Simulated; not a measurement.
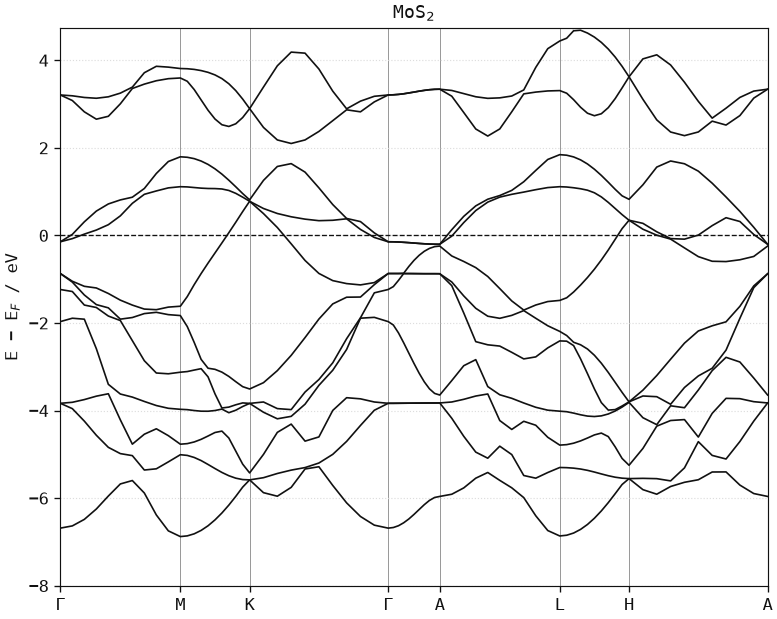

Band structure. Energies are counted from the Fermi level. The path runs straight from each named point to the next.

Calculation on CdI2-type MoS2, space group P-3m1 (No. 164), 3 atoms in the cell, strain z fixed volume of 0.02; a = 3.196 Å, c = 6.439 Å (hexagonal axes).

Method: PBEsol, all-electron LAPW, no spin polarisation, no spin-orbit coupling, 9×9×4 k mesh, Fermi-Dirac smearing of 0.05 eV.

Does this material conduct, going by its bands?

A metal: 3 bands cross the Fermi level along this path.

Which levels at A lie nearest to the Fermi level?

At A the nearest levels lie 0.20 eV below and 3.34 eV above the Fermi level.

Spin-orbit coupling is left out, which matters for Mo. The cell is at −4 GPa in this functional. Most measured crystals of this composition in the Crystallography Open Database have another space group (No. 194). Bands are joined in order of energy, so crossings between the computed points show as kinks or gaps.

The PBEsol band structure behind this (3 atoms in its input) took 11 s on 2 threads of Arm Neoverse V2, with a peak memory of 0.36 GiB. The host was shared, so the time is rough. The program was a development build.
